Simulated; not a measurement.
A series of calculations on ThNF and related structures

### Relaxation

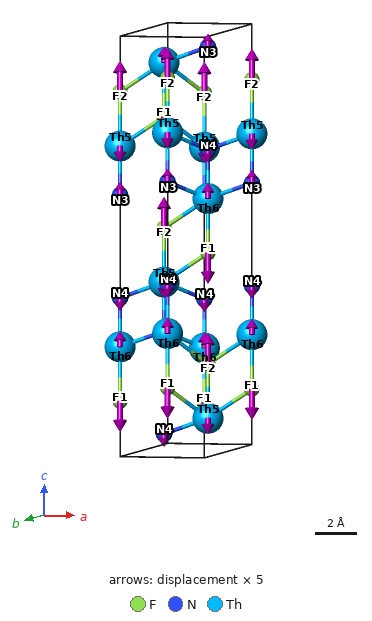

A relaxation of a crystal of ThNF (built on the ThNF-type type) (coarse preliminary run). The starting structure is drawn; purple arrows show the displacements (the part carried along by the change of the cell is left out), magnified 5 times.

The picture is a ball-and-stick view of the conventional cell (3 times the calculation's cell), seen from a free direction. Lengths and directions refer to the drawn axes.

These are results of DFT PBEsol, scalar-relativistic, plane waves, PAW, not measurements. Settings: plane-wave cutoff 420 eV; k-point mesh 6 × 6 × 6; occupations gaussian; smearing width 0.05 eV; no spin polarisation; cell relaxed at fixed volume; force threshold 0.04 eV/Å; at most 40 steps.

Question: Atoms of which element are displaced furthest, and by how much?

Answer: Fluorine: up to 0.31 Å, against 0.16 Å for thorium.

Question: What happened in the run?

Answer: The largest moves relative to the cell, 0.31 Å, are those of F1 and F2. F1 goes along −c. Largest moves by element: F 0.31 Å, Th 0.16 Å, N 0.13 Å. The drawn cell changes at constant volume: a = b 4.129 → 3.988 Å (−3.4 %), c 20.912 → 22.418 Å (+7.2 %). Near-neighbour distances that change, for instance: F1–Th6 2.702 → 3.366 Å, N3–Th5 2.441 → 2.325 Å, F1–Th5 2.692 → 2.592 Å, N3–Th6 2.453 → 2.377 Å. The space group stays R-3m (No. 166). Over 7 accepted moves (10 points after the start) the energy falls by 34.6 meV per atom. The largest force component goes from 1 to 0.039 eV/Å. Pressure: −14.83 GPa at the start and −4.97 GPa at the end. The line search rejected the trial step at point 1 of the run, counted from 0. At 2 points the geometry stayed and the basis and grid were re-selected for the new cell (energy shift of 2.1 meV per atom at most each time).

### Relaxation

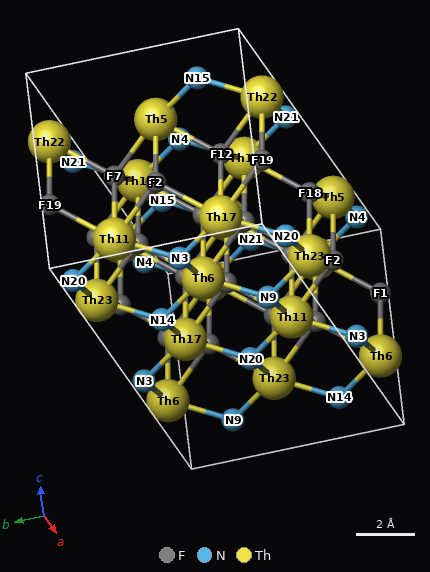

A defect cell of composition Th8N7F8 (coarse preliminary run), before the relaxation. Style: ball-and-stick. Shown: the conventional cell (2 times the calculation's cell), from a free direction. Lengths and directions refer to the drawn axes.

Case: one N removed, atoms relaxed.

Theory: DFT PBEsol, scalar-relativistic, plane waves, PAW.

The input:
```yaml
crystal:
  lattice:
    - [3.9736491022, 2.2941873792, 13.4566633857]
    - [-3.9736491022, 2.2941873792, 13.4566633857]
    - [0.0, -2.2941873787, 6.7283316929]
  atoms:
    - { symbol: F, position: [0.0657098097, 0.0657098097, 0.1314196194] }
    - { symbol: F, position: [0.4342901903, 0.4342901903, 0.8685803806] }
    - { symbol: "N", position: [0.311317876, 0.311317876, 0.622635752] }
    - { symbol: "N", position: [0.188682124, 0.188682124, 0.377364248] }
    - { symbol: Th, position: [0.3693829307, 0.3693829307, 0.7387658615] }
    - { symbol: Th, position: [0.1306170693, 0.1306170693, 0.2612341385] }
    - { symbol: F, position: [0.0657098097, 0.5657098097, 0.1314196194] }
    - { symbol: F, position: [0.4342901903, 0.9342901903, 0.8685803806] }
    - { symbol: "N", position: [0.311317876, 0.811317876, 0.622635752] }
    - { symbol: Th, position: [0.3693829307, 0.8693829307, 0.7387658615] }
    - { symbol: Th, position: [0.1306170693, 0.6306170693, 0.2612341385] }
    - { symbol: F, position: [0.5657098097, 0.0657098097, 0.1314196194] }
    - { symbol: F, position: [0.9342901903, 0.4342901903, 0.8685803806] }
    - { symbol: "N", position: [0.811317876, 0.311317876, 0.622635752] }
    - { symbol: "N", position: [0.688682124, 0.188682124, 0.377364248] }
    - { symbol: Th, position: [0.8693829307, 0.3693829307, 0.7387658615] }
    - { symbol: Th, position: [0.6306170693, 0.1306170693, 0.2612341385] }
    - { symbol: F, position: [0.5657098097, 0.5657098097, 0.1314196194] }
    - { symbol: F, position: [0.9342901903, 0.9342901903, 0.8685803806] }
    - { symbol: "N", position: [0.811317876, 0.811317876, 0.622635752] }
    - { symbol: "N", position: [0.688682124, 0.688682124, 0.377364248] }
    - { symbol: Th, position: [0.8693829307, 0.8693829307, 0.7387658615] }
    - { symbol: Th, position: [0.6306170693, 0.6306170693, 0.2612341385] }
basis:
  ecutwfc: 420
  ecutrho_ratio: 4
kpoints:
  mp_grid: { grid: [2, 2, 4] }
hamiltonian:
  xc: pbesol
scf:
  occupations: { method: gaussian, width: 0.05 }
output:
  forces: true
  stress: true
  eigenvalues: true
relax:
  f_tol: 0.03
  max_steps: 30
```

Launched with:
```bash
dft run input.yaml --threads 8 --pin off --max-ram 12288MiB --backend cpu --events-out ev --progress --plain --runs-dir out
```

### What does the optimiser find from here?

Th11 moves most: 0.064 Å roughly along +c. By element the largest moves are Th 0.064 Å, F 0.059 Å, N 0.040 Å. The cell stays as it was. Some distances before and after: F12–Th17 2.620 → 2.569 Å, F1–Th16 2.588 → 2.639 Å, N15–Th22 2.363 → 2.319 Å, N21–Th22 2.363 → 2.325 Å. Bond angles that change, for instance: Th10–N9–Th11 103.9° → 106.7°, Th5–F12–Th10 100.3° → 98.1°, Th16–N21–Th23 103.9° → 101.7°. Over 4 accepted moves (5 points after the start) the energy falls by 0.152 eV per cell of the calculation. Largest force component: 0.8 eV/Å at the start, 0.018 eV/Å at the end. The line search rejected the trial step at point 1 of the run, counted from 0. The run took 52 s on 8 threads of Arm Neoverse V2, with other jobs on the host, peak memory 1.6 GiB.

History of the run:

| step | E − E(0), meV/atom | largest force component, eV/Å | note |
| --- | --- | --- | --- |
| 0 | 0.00 | 0.7976 |  |
| 1 | 28.04 | 2.0198 | rejected |
| 2 | -5.36 | 0.4849 |  |
| 3 | -6.36 | 0.1312 |  |
| 4 | -6.58 | 0.0744 |  |
| 5 | -6.62 | 0.0184 |  |

After the run, drawn alike:

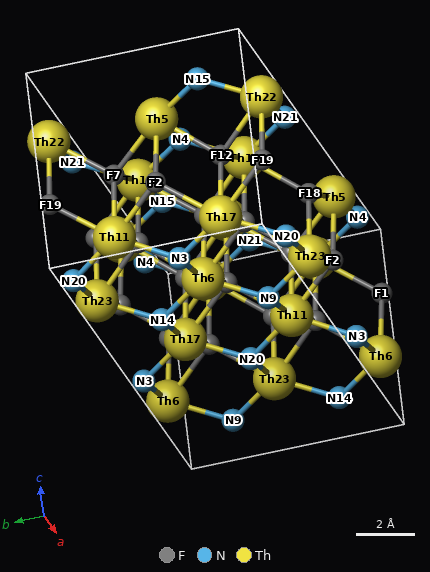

Limits of the set-up: the cell has an odd number of electrons but was run without spin polarisation; the periodic images lie only 7.1 Å apart, so the values are limited by the cell's size.

### Path

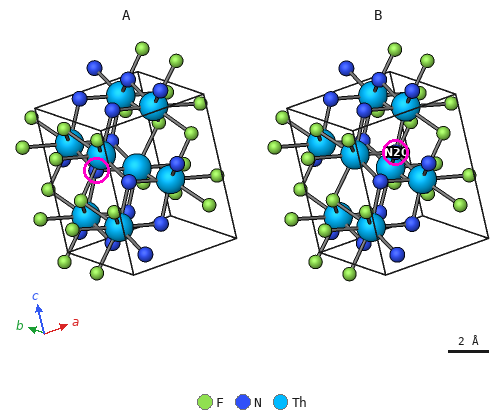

The two relaxed end points of a path for a defect cell of composition Th8N7F8 (23 atoms in the cell). A ball-and-stick model of the reduced simulation cell (origin moved), seen slightly off an axis. The moving atom is ringed, with any periodic copies. Lengths and directions refer to the drawn axes. Bonds to atoms that aren't drawn are left out.

All numbers below come from DFT PBEsol, scalar-relativistic, plane waves, PAW.

Set-up: plane-wave cutoff 420 eV; k-point mesh 2 × 2 × 4; Gaussian smearing 0.05 eV; 5 movable images; climbing image.

Start:
```
CELL_PARAMETERS angstrom
3.97365 2.29419 13.45666
-3.97365 2.29419 13.45666
0.00000 -2.29419 6.72833
ATOMIC_POSITIONS crystal
F 0.06898 0.05866 0.13944
F 0.43312 0.43491 0.86867
N 0.31023 0.31326 0.62202
N 0.19429 0.18656 0.37331
Th 0.37146 0.36455 0.74102
Th 0.12944 0.13100 0.26450
F 0.06924 0.56924 0.11527
F 0.43440 0.93440 0.87012
N 0.31095 0.81095 0.62603
Th 0.37123 0.87123 0.72989
Th 0.12934 0.62934 0.25686
F 0.56735 0.06735 0.13369
F 0.93377 0.43377 0.86504
N 0.81184 0.31184 0.62159
N 0.68643 0.18643 0.38882
Th 0.86872 0.36872 0.73890
Th 0.63159 0.13159 0.25853
F 0.55866 0.56898 0.13944
F 0.93491 0.93312 0.86867
N 0.81326 0.81023 0.62202
N 0.68656 0.69429 0.37331
Th 0.86455 0.87146 0.74102
Th 0.63100 0.62944 0.26450
```

End:
```
CELL_PARAMETERS angstrom
3.97365 2.29419 13.45666
-3.97365 2.29419 13.45666
0.00000 -2.29419 6.72833
ATOMIC_POSITIONS crystal
F 0.06606 0.06633 0.13502
F 0.43248 0.43275 0.86637
N 0.31340 0.31367 0.61123
N 0.18798 0.18826 0.37847
Th 0.36823 0.36851 0.74153
Th 0.13110 0.13138 0.26116
F 0.06491 0.56698 0.13138
F 0.44117 0.93112 0.86062
N 0.31327 0.80581 0.62675
Th 0.36882 0.87066 0.73556
Th 0.13528 0.62864 0.25904
F 0.56670 0.06519 0.13138
F 0.93084 0.44144 0.86062
N 0.80553 0.31354 0.62675
N 0.68960 0.18684 0.37804
Th 0.87039 0.36910 0.73556
Th 0.62836 0.13555 0.25904
F 0.56542 0.56570 0.12994
F 0.93058 0.93086 0.88479
N 0.18656 0.68987 0.37804
N 0.68887 0.68915 0.37404
Th 0.87048 0.87076 0.74320
Th 0.62860 0.62887 0.27016
```

### What barrier does the band find between them, and by what path?

The barrier is about 2.19 eV in both directions, with image 3 at the top; the ends have the same energy. It is a vacancy jump: a nearby atom moves into the empty site and leaves its own site empty. An N atom travels furthest, 2.87 Å from end to end, along [2 −3 1], on a straight line. At the highest image its nearest neighbour (Th) is 2.13 Å away, against 2.32 Å at the start, and the surrounding atoms stand up to 0.26 Å off the mean of their end positions. The band converged in 10 iterations. The largest component of the band force went from 6.9 to 0.037 eV/Å. The climbing image converged on the top of the path. Its curvatures weren't checked.

Energies of the converged images:

```json
{"image": "0", "path (Å)": "0.00", "E (eV)": "0.000"}
{"image": "1", "path (Å)": "0.52", "E (eV)": "0.376"}
{"image": "2", "path (Å)": "1.04", "E (eV)": "1.485"}
{"image": "3", "path (Å)": "1.56", "E (eV)": "2.192"}
{"image": "4", "path (Å)": "2.09", "E (eV)": "1.486"}
{"image": "5", "path (Å)": "2.61", "E (eV)": "0.376"}
{"image": "6", "path (Å)": "3.13", "E (eV)": "0.000"}
```

The geometry at the top of the path:

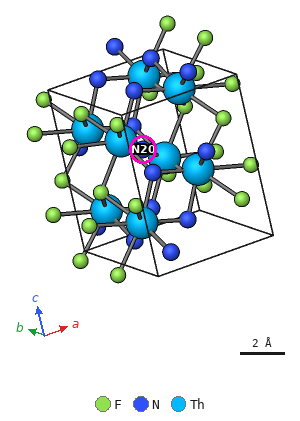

Limits of the set-up: the cell has an odd number of electrons but was run without spin polarisation; the periodic images lie only 7.1 Å apart, so the values are limited by the cell's size.
